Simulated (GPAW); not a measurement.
# NbW (Cmmm) in GPAW: settings compared

One crystal, NbW, is run at these levels: PBEsol, PBEsol+D3, PBEsol+D3(BJ), PBEsol+D3(BJ)+ATM; tasks: relaxation of cell and atoms.

All numbers are computed with GPAW 26.7.0; they aren't measurements. Logs are shortened: lines on timing, memory, paths and dates and some standing lists are left out, and cuts for length are marked. The log counts tension as positive stress, the text compression.

## 1. Starting point

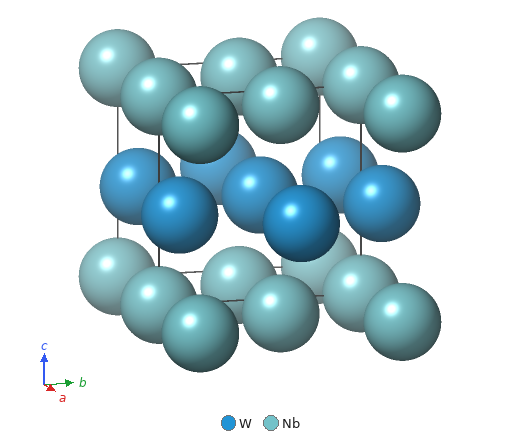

The structure, seen slightly off an axis (tungsten blue, niobium teal).

The cell comes from a database or a generator and needn't be the stable form of this composition.

## 2. Relaxation of cell and atoms, PBEsol

Contents of run.py:

```python
from ase import Atoms
from ase.filters import FrechetCellFilter
from ase.io import write
from ase.optimize import BFGS
from gpaw import GPAW, PW, setup_paths

setup_paths.insert(0, '.')

atoms = Atoms(['W', 'Nb'],
              cell=[[1.61742925, -2.2736268592, 0.0],
                    [1.61742925, 2.2736268592, 0.0],
                    [0.0, 0.0, 4.5984946638]],
              scaled_positions=[[0.5, 0.5, 0.5],
                                [0.0, 0.0, 0.0]],
              pbc=True)

calc = GPAW(mode=PW(600),
            xc='PBEsol',
            kpts={'size': (7, 7, 4), 'gamma': True},
            occupations={'name': 'fermi-dirac', 'width': 0.05},
            nbands=26,
            convergence={'density': 1e-05, 'forces': 0.0001},
            maxiter=150,
            txt='gpaw.txt')
atoms.calc = calc
opt = BFGS(FrechetCellFilter(atoms), trajectory='relax.traj', logfile='-')
done = opt.run(fmax=0.02, steps=60)
calc.write('gs.gpw')
write('result.traj', atoms)
print('Converged:', done)
print('Cell:', atoms.cell.cellpar().round(4))
print('Volume:', round(atoms.get_volume(), 4))
print(atoms.get_scaled_positions().round(5))
```

Potentials or basis: PAW data sets generated in the run's folder for this functional, pw.

Run with:

```
gpaw-setup -f PBEsol Nb W
OMP_NUM_THREADS=1 python run.py
```

gpaw.txt:

```text
__  _  _
 | _ |_)|_||  |
 |__||  | ||/\| - 26.7.0

Input parameters:
  mode=PW(ecut=600.0),
  convergence={'density': 1e-05, 'forces': 0.0001},
  kpts=MonkhorstPack(size=(7, 7, 4), gamma=True),
  maxiter=150,
  nbands=26,
  occupations=Occupations(name='fermi-dirac', width=0.05),
  xc=XC(name='PBEsol')

Diagonalizing LCAO Hamiltonian
Converting LCAO to pw mode

           W

       Nb

Atoms  # Å, Bohr magnetons
|   | symbol |        x |        y |        z |    initial magnetic moments |
|---|--------|----------|----------|----------|-----------------------------|
| 0 |      W | 1.617429 | 0.000000 | 2.299247 | ( 0.0000,  0.0000,  0.0000) |
| 1 |     Nb | 0.000000 | 0.000000 | 0.000000 | ( 0.0000,  0.0000,  0.0000) |

Unit cell  # Å
| periodic |        x |         y |        z |  lengths |     angles |
|----------|----------|-----------|----------|----------|------------|
|      yes | 1.617429 | -2.273627 | 0.000000 | 2.790243 |  90.000000 |
|      yes | 1.617429 |  2.273627 | 0.000000 | 2.790243 |  90.000000 |
|      yes | 0.000000 |  0.000000 | 4.598495 | 4.598495 | 109.144873 |

Number of symmetries: 8
Symmetry operations  # r_c * U_cc + t_c -> r_c
|   | kind |            matrix            |
|---|------|------------------------------|
| 0 |  E   |  1, 0, 0,  0, 1, 0,  0, 0, 1 |
| 1 |  σ   |  1, 0, 0,  0, 1, 0,  0, 0,-1 |
| 2 |  σ   |  0, 1, 0,  1, 0, 0,  0, 0, 1 |
| 3 |  C2  |  0, 1, 0,  1, 0, 0,  0, 0,-1 |
| 4 |  σ   |  0,-1, 0, -1, 0, 0,  0, 0, 1 |
| 5 |  C2  |  0,-1, 0, -1, 0, 0,  0, 0,-1 |
| 6 |  C2  | -1, 0, 0,  0,-1, 0,  0, 0, 1 |
| 7 |  i   | -1, 0, 0,  0,-1, 0,  0, 0,-1 |
[... 192 lines left out ...]
No gap
No difference between direct/indirect transitions

Stress tensor  # eV/Ang^3
|        x |        y |        z |
|----------|----------|----------|
| 0.055488 | 0.000000 | 0.000000 |
| 0.000000 | 0.033261 | 0.000000 |
| 0.000000 | 0.000000 | 0.047883 |

Forces  # eV/Ang
|       x |       y |       z |
|---------|---------|---------|
| 0.00000 | 0.00000 | 0.00000 |  # W    0
| 0.00000 | 0.00000 | 0.00000 |  # Nb   1
[... 5 lines left out ...]
       Nb

Atoms  # Å, Bohr magnetons
|   | symbol |        x |        y |        z |    initial magnetic moments |
|---|--------|----------|----------|----------|-----------------------------|
| 0 |      W | 1.606625 | 0.000000 | 2.285987 | ( 0.0000,  0.0000,  0.0000) |
| 1 |     Nb | 0.000000 | 0.000000 | 0.000000 | ( 0.0000,  0.0000,  0.0000) |

Unit cell  # Å
| periodic |        x |         y |        z |  lengths |     angles |
|----------|----------|-----------|----------|----------|------------|
|      yes | 1.606625 | -2.264511 | 0.000000 | 2.776554 |  90.000000 |
|      yes | 1.606625 |  2.264511 | 0.000000 | 2.776554 |  90.000000 |
|      yes | 0.000000 |  0.000000 | 4.571975 | 4.571975 | 109.290130 |

Number of symmetries: 8
Symmetry operations  # r_c * U_cc + t_c -> r_c
|   | kind |            matrix            |
|---|------|------------------------------|
| 0 |  E   |  1, 0, 0,  0, 1, 0,  0, 0, 1 |
| 1 |  σ   |  1, 0, 0,  0, 1, 0,  0, 0,-1 |
| 2 |  σ   |  0, 1, 0,  1, 0, 0,  0, 0, 1 |
| 3 |  C2  |  0, 1, 0,  1, 0, 0,  0, 0,-1 |
| 4 |  σ   |  0,-1, 0, -1, 0, 0,  0, 0, 1 |
| 5 |  C2  |  0,-1, 0, -1, 0, 0,  0, 0,-1 |
| 6 |  C2  | -1, 0, 0,  0,-1, 0,  0, 0, 1 |
| 7 |  i   | -1, 0, 0,  0,-1, 0,  0, 0,-1 |
[... 191 lines left out ...]
No gap
No difference between direct/indirect transitions

Stress tensor  # eV/Ang^3
|        x |        y |        z |
|----------|----------|----------|
| 0.031373 | 0.000000 | 0.000000 |
| 0.000000 | 0.010514 | 0.000000 |
| 0.000000 | 0.000000 | 0.025300 |

Forces  # eV/Ang
|       x |       y |       z |
|---------|---------|---------|
| 0.00000 | 0.00000 | 0.00000 |  # W    0
| 0.00000 | 0.00000 | 0.00000 |  # Nb   1
[... 5 lines left out ...]
       Nb

Atoms  # Å, Bohr magnetons
|   | symbol |        x |         y |        z |    initial magnetic moments |
|---|--------|----------|-----------|----------|-----------------------------|
| 0 |      W | 1.594327 | -0.000000 | 2.271838 | ( 0.0000,  0.0000,  0.0000) |
| 1 |     Nb | 0.000000 | -0.000000 | 0.000000 | ( 0.0000,  0.0000,  0.0000) |

Unit cell  # Å
| periodic |         x |         y |         z |  lengths |     angles |
|----------|-----------|-----------|-----------|----------|------------|
|      yes |  1.594327 | -2.258562 | -0.000000 | 2.764594 |  90.000000 |
|      yes |  1.594327 |  2.258562 | -0.000000 | 2.764594 |  90.000000 |
|      yes | -0.000000 | -0.000000 |  4.543677 | 4.543677 | 109.563212 |
[... 204 lines left out ...]
No gap
No difference between direct/indirect transitions

Stress tensor  # eV/Ang^3
|        x |         y |        z |
|----------|-----------|----------|
| 0.003020 |  0.000000 | 0.000000 |
| 0.000000 | -0.011585 | 0.000000 |
| 0.000000 |  0.000000 | 0.001042 |

Forces  # eV/Ang
|        x |       y |       z |
|----------|---------|---------|
| -0.00000 | 0.00000 | 0.00000 |  # W    0
| -0.00000 | 0.00000 | 0.00000 |  # Nb   1

Interpolating wave functions to new cell

           W

       Nb

Atoms  # Å, Bohr magnetons
|   | symbol |        x |         y |        z |    initial magnetic moments |
|---|--------|----------|-----------|----------|-----------------------------|
| 0 |      W | 1.593343 |  0.000000 | 2.271055 | ( 0.0000,  0.0000,  0.0000) |
| 1 |     Nb | 0.000000 | -0.000000 | 0.000000 | ( 0.0000,  0.0000,  0.0000) |

Unit cell  # Å
| periodic |         x |         y |         z |  lengths |     angles |
|----------|-----------|-----------|-----------|----------|------------|
|      yes |  1.593343 | -2.261314 | -0.000000 | 2.766276 |  90.000000 |
|      yes |  1.593343 |  2.261314 | -0.000000 | 2.766276 |  90.000000 |
|      yes | -0.000000 | -0.000000 |  4.542110 | 4.542110 | 109.662248 |
[... 202 lines left out ...]
No gap
No difference between direct/indirect transitions

Stress tensor  # eV/Ang^3
|        x |         y |        z |
|----------|-----------|----------|
| 0.002052 |  0.000000 | 0.000000 |
| 0.000000 | -0.009675 | 0.000000 |
| 0.000000 |  0.000000 | 0.001411 |

Forces  # eV/Ang
|       x |       y |       z |
|---------|---------|---------|
| 0.00000 | 0.00000 | 0.00000 |  # W    0
| 0.00000 | 0.00000 | 0.00000 |  # Nb   1
[... 5 lines left out ...]
       Nb

Atoms  # Å, Bohr magnetons
|   | symbol |        x |         y |         z |    initial magnetic moments |
|---|--------|----------|-----------|-----------|-----------------------------|
| 0 |      W | 1.588975 |  0.000000 |  2.266345 | ( 0.0000,  0.0000,  0.0000) |
| 1 |     Nb | 0.000000 | -0.000000 | -0.000000 | ( 0.0000,  0.0000,  0.0000) |

Unit cell  # Å
| periodic |         x |         y |         z |  lengths |     angles |
|----------|-----------|-----------|-----------|----------|------------|
|      yes |  1.588975 | -2.275165 | -0.000000 | 2.775107 |  90.000000 |
|      yes |  1.588975 |  2.275165 |  0.000000 | 2.775107 |  90.000000 |
|      yes | -0.000000 |  0.000000 |  4.532690 | 4.532690 | 110.139092 |
[... 203 lines left out ...]
No gap
No difference between direct/indirect transitions

Stress tensor  # eV/Ang^3
|         x |         y |        z |
|-----------|-----------|----------|
| -0.002405 |  0.000000 | 0.000000 |
|  0.000000 | -0.000498 | 0.000000 |
|  0.000000 |  0.000000 | 0.002553 |

Forces  # eV/Ang
|       x |       y |       z |
|---------|---------|---------|
| 0.00000 | 0.00000 | 0.00000 |  # W    0
| 0.00000 | 0.00000 | 0.00000 |  # Nb   1
[... 5 lines left out ...]
       Nb

Atoms  # Å, Bohr magnetons
|   | symbol |        x |         y |         z |    initial magnetic moments |
|---|--------|----------|-----------|-----------|-----------------------------|
| 0 |      W | 1.589292 |  0.000000 |  2.265528 | ( 0.0000,  0.0000,  0.0000) |
| 1 |     Nb | 0.000000 | -0.000000 | -0.000000 | ( 0.0000,  0.0000,  0.0000) |

Unit cell  # Å
| periodic |         x |         y |         z |  lengths |     angles |
|----------|-----------|-----------|-----------|----------|------------|
|      yes |  1.589292 | -2.275920 | -0.000000 | 2.775907 |  90.000000 |
|      yes |  1.589292 |  2.275920 |  0.000000 | 2.775907 |  90.000000 |
|      yes | -0.000000 |  0.000000 |  4.531057 | 4.531057 | 110.146217 |
[... 148 lines left out ...]
SCF iterations
|iter     | |      energy | eigst |  dens |force |
|---------|-|-------------|-------|-------|------|
|iter:   1| |  -23.637871 | -3.96 |       |      |
|iter:   2| |  -23.637868 | -6.85 | -3.47 |      |
|iter:   3| |  -23.637850c| -6.26 | -3.50 |      |
|iter:   4| |  -23.637859c| -7.85c| -4.31 |      |
|iter:   5| |  -23.637851c| -7.78c| -4.33 |      |
|iter:   6| |  -23.637852c| -8.11c| -4.88 |      |
|iter:   7| |  -23.637852c| -9.29c| -5.87c|      |
|iter:   8| |  -23.637852c|-10.25c| -6.40c|-28.75c|

Converged in 8 steps
Energy contributions relative to reference atoms: (reference = -542491.383172)

Energy contributions:
  Kinetic:           4.569962
  Coulomb:         -10.169085
  Zero:             -0.113487
  External:          0.000000
  Xc:              -17.919904
  Entropy:          -0.010678
  Spinorbit:         0.000000
  ----------------------------
  Free energy:     -23.643191
  Extrapolated:    -23.637852
[... 28 lines left out ...]
No gap
No difference between direct/indirect transitions

Stress tensor  # eV/Ang^3
|         x |         y |        z |
|-----------|-----------|----------|
| -0.001884 |  0.000000 | 0.000000 |
|  0.000000 | -0.000039 | 0.000000 |
|  0.000000 |  0.000000 | 0.002338 |

Forces  # eV/Ang
|       x |       y |       z |
|---------|---------|---------|
| 0.00000 | 0.00000 | 0.00000 |  # W    0
| 0.00000 | 0.00000 | 0.00000 |  # Nb   1
[... 5 lines left out ...]
       Nb

Atoms  # Å, Bohr magnetons
|   | symbol |         x |        y |         z |    initial magnetic moments |
|---|--------|-----------|----------|-----------|-----------------------------|
| 0 |      W |  1.590833 | 0.000000 |  2.261708 | ( 0.0000,  0.0000,  0.0000) |
| 1 |     Nb | -0.000000 | 0.000000 | -0.000000 | ( 0.0000,  0.0000,  0.0000) |

Unit cell  # Å
| periodic |        x |         y |         z |  lengths |     angles |
|----------|----------|-----------|-----------|----------|------------|
|      yes | 1.590833 | -2.277727 | -0.000000 | 2.778271 |  90.000000 |
|      yes | 1.590833 |  2.277727 |  0.000000 | 2.778271 |  90.000000 |
|      yes | 0.000000 | -0.000000 |  4.523417 | 4.523417 | 110.136802 |

Number of symmetries: 8
Symmetry operations  # r_c * U_cc + t_c -> r_c
|   | kind |            matrix            |
|---|------|------------------------------|
| 0 |  E   |  1, 0, 0,  0, 1, 0,  0, 0, 1 |
| 1 |  σ   |  1, 0, 0,  0, 1, 0,  0, 0,-1 |
| 2 |  σ   |  0, 1, 0,  1, 0, 0,  0, 0, 1 |
| 3 |  C2  |  0, 1, 0,  1, 0, 0,  0, 0,-1 |
| 4 |  σ   |  0,-1, 0, -1, 0, 0,  0, 0, 1 |
| 5 |  C2  |  0,-1, 0, -1, 0, 0,  0, 0,-1 |
| 6 |  C2  | -1, 0, 0,  0,-1, 0,  0, 0, 1 |
| 7 |  i   | -1, 0, 0,  0,-1, 0,  0, 0,-1 |
[... 189 lines left out ...]
No gap
No difference between direct/indirect transitions

Stress tensor  # eV/Ang^3
|         x |        y |        z |
|-----------|----------|----------|
| -0.000046 | 0.000000 | 0.000000 |
|  0.000000 | 0.000342 | 0.000000 |
|  0.000000 | 0.000000 | 0.000293 |

Forces  # eV/Ang
|       x |       y |       z |
|---------|---------|---------|
| 0.00000 | 0.00000 | 0.00000 |  # W    0
| 0.00000 | 0.00000 | 0.00000 |  # Nb   1

# Writing to gs.gpw (mode='')
```

Run time: 1.8 min. Hardware: 1 thread of Arm Neoverse V2, shared host; peak memory 0.25 GiB.

What came out:

| Quantity | Value |
| --- | --- |
| Free energy | -23.6433 eV |
| Relaxed volume | 16.39 Å³/atom |
| Relaxed cell | a = 2.778 Å, b = 2.778 Å, c = 4.523 Å, α = 90.00°, β = 90.00°, γ = 110.14° |
| Space group after relaxing (to 0.05 Å) | Cmmm (No. 65) |
| Energy gained by relaxing | 15.0 meV/atom |
| Ionic steps | 7 |
| Pressure after relaxing | 0.0 GPa |
| Band gap on the k mesh | none (metal or under the smearing width) |

The path:
```csv
step,energy change (eV),largest force (eV/Å),pressure (GPa),volume (Å³)
1,0.0000,0.0000,-7.30,33.82
2,-0.0203,0.0000,-3.59,33.27
3,-0.0278,0.0000,0.40,32.72
4,-0.0284,0.0000,0.33,32.73
5,-0.0298,0.0000,0.02,32.77
6,-0.0299,0.0000,-0.02,32.78
7,-0.0301,0.0000,-0.03,32.78
```

Final structure:
```
W Nb
1.0
     1.59083   -2.27773    0.00000
     1.59083    2.27773    0.00000
     0.00000    0.00000    4.52342
W Nb
1 1
Direct
  0.50000 0.50000 0.50000
  0.00000 0.00000 0.00000
```

Levels at points of the mesh, in eV from the Fermi level:
| k point | band 10 | band 11 | band 12 | band 13 | band 14 | band 15 | band 16 | band 17 | band 18 | band 19 |
| --- | --- | --- | --- | --- | --- | --- | --- | --- | --- | --- |
| (0.00, 0.00, 0.00) | -4.60 | -2.37 | -0.21 | -0.18 | 0.04 | 1.98 | 2.72 | 3.04 | 3.36 | 4.05 |
| (0.00, 0.00, 0.50) | -4.32 | -1.72 | -0.91 | -0.89 | -0.44 | 2.03 | 2.15 | 2.79 | 2.86 | 2.94 |

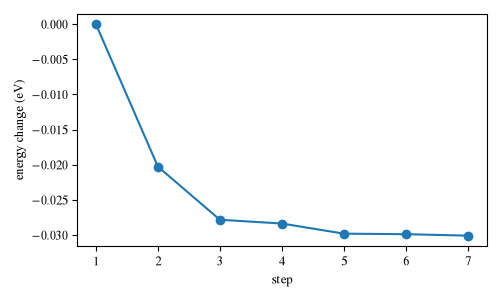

Energy along the run.

Caveat: later steps reuse the first step's grids.

(Continued in part 2 of 2.)
